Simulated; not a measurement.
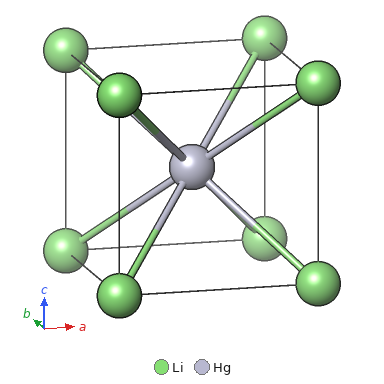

System: LiHg, space group Pm-3m (No. 221). The picture shows the conventional cell.

Structure:
```cif
data_structure
_symmetry_space_group_name_H-M 'P 1'
_symmetry_Int_Tables_number 1
_cell_length_a 3.2870
_cell_length_b 3.2870
_cell_length_c 3.2870
_cell_angle_alpha 90.000
_cell_angle_beta 90.000
_cell_angle_gamma 90.000
_cell_volume 35.51
loop_
_atom_site_label
_atom_site_type_symbol
_atom_site_fract_x
_atom_site_fract_y
_atom_site_fract_z
_atom_site_occupancy
Li1 Li 0.00000 0.00000 0.00000 1
Hg1 Hg 0.50000 0.50000 0.50000 1
```

Method: periodic Kohn-Sham DFT of a crystal at fixed atoms, scaled to the stated factor times the given cell; pressure positive in compression. Level: PBEsol, no spin-orbit coupling.

- method: frozen-core PAW
- relativity: scalar
- k mesh: 12×12×12
- occupations: Fermi–Dirac
- smearing width: 0.05 eV
- wave cutoff: 420 eV
- PAW set: soft_2

V(given) is 17.76 Å³/atom.

Describe the result: the pressure against V/V(given). The V/V(given) takes the values 0.94, 0.96, 0.98, 0.99, 1.00, 1.01, 1.02, 1.04, 1.06.

The pressure falls from 1.537 GPa at V/V(given) 0.94 to −2.719 GPa at 1.06, and changes sign near 0.97. The volume at zero pressure from a fit of the pressures is 17.3 Å³/atom. The bulk modulus from that fit is 40.3 GPa.

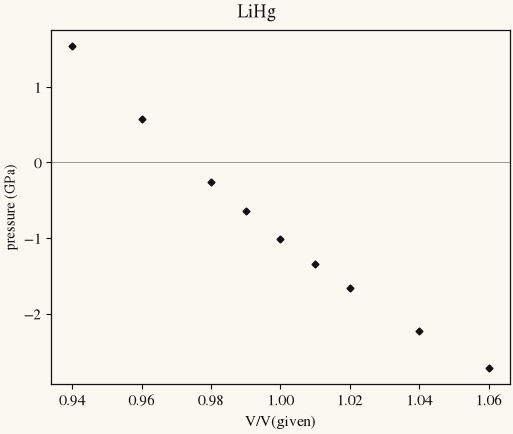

Keep in mind: PAW files made with PBE; no spin-orbit coupling on heavy atoms.

Timing: 9 timed runs behind this (inputs of 2 atoms) took 2.1 to 9.8 s of wall time each (median 2.3 s), on one thread of Intel Xeon 6975P-C (Granite Rapids). Launch command: `dft run input.yaml --threads 1 --pin off --max-ram 3072MiB --backend cpu --events-out ev --progress --plain --runs-dir out`. The hosts were shared, so the times are rough. The program was a development build.
